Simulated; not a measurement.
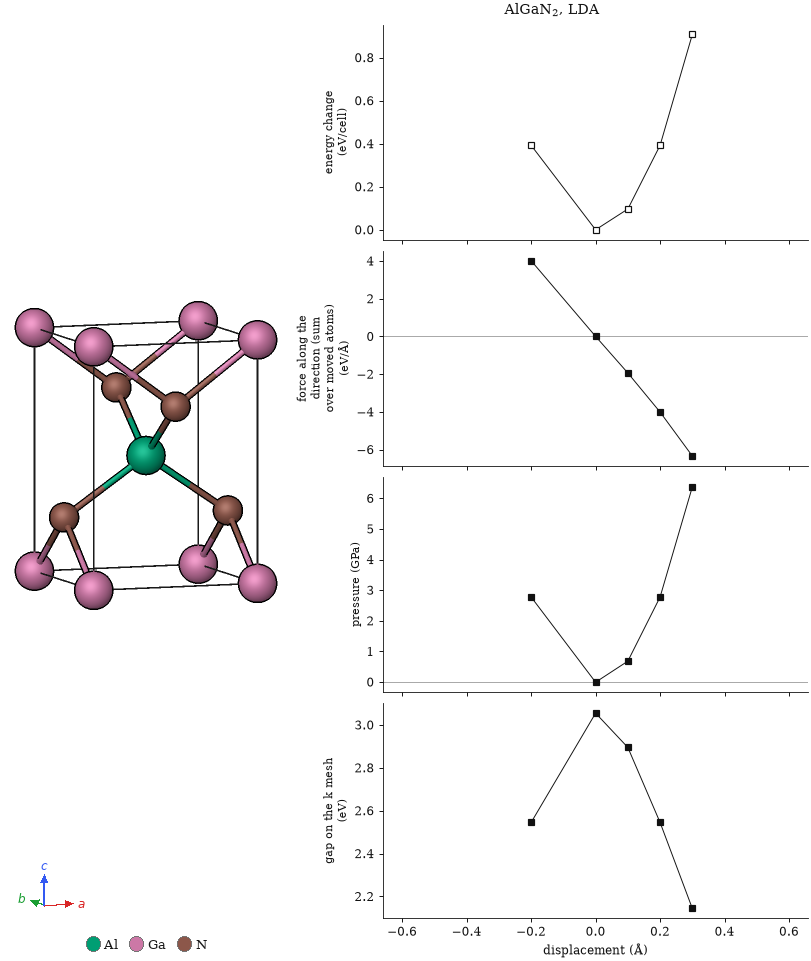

The picture above shows the energy change, force along the direction (sum over moved atoms), pressure and gap on the k mesh against displacement for AlGaN₂, space group P-4m2 (No. 115). The cell is drawn beside the plot.

The given structure:
```xyz
4
Lattice="3.1153 0.0000 0.0000 0.0000 3.1153 0.0000 0.0000 0.0000 4.3843" Properties=species:S:1:pos:R:3 pbc="T T T"
Al    1.5576    1.5576    2.1922
Ga    0.0000    0.0000    0.0000
N     1.5576    0.0000    3.2446
N     0.0000    1.5576    1.1397
```

How it was computed, with an electronic-structure code: one atom of a crystal moved along a line, all else fixed, by plane-wave density functional theory with PAW datasets, free energies less that of the undisturbed cell, pressure positive in compression; scalar-relativistic. Level: LDA, no spin polarisation.

wave cutoff 420 eV; k mesh 8×8×6; occupations Gaussian; smearing width 0.05 eV; k shift (0, 0, 0) (mesh steps); start relaxed; moved atom 1; direction (0.5774, 0.5774, 0.5774) (Cartesian unit vector).

The points at displacement −0.4, 0.2 and 0.6 follow from computed ones by symmetry.

The points at displacement −0.6 Å, −0.4 Å, 0.4 Å, 0.5 Å and 0.6 Å are left out of the plot. What values does the calculation give there?

```csv
displacement (Å),energy change (eV/cell),force along the direction (sum over moved atoms) (eV/Å),pressure (GPa),gap on the k mesh (eV)
-0.6,4.12,15.7,27.7,0.921
-0.4,1.67,9.0,11.6,1.742
0.4,1.67,-9.0,11.6,1.742
0.5,2.73,-12.1,18.7,1.348
0.6,4.12,-15.7,27.7,0.921
```

Timing: 7 of the runs behind this (LDA single point; inputs of 4 atoms) took 4.2 to 13 s of wall time each (median 11 s), on one thread of Intel Xeon Platinum 8488C (Sapphire Rapids). Launch command: `dft run input.yaml --threads 1 --pin off --max-ram 2560MiB --backend cpu --events-out ev --progress --plain --runs-dir out`. The hosts were shared, so the times are rough. The program was a development build.
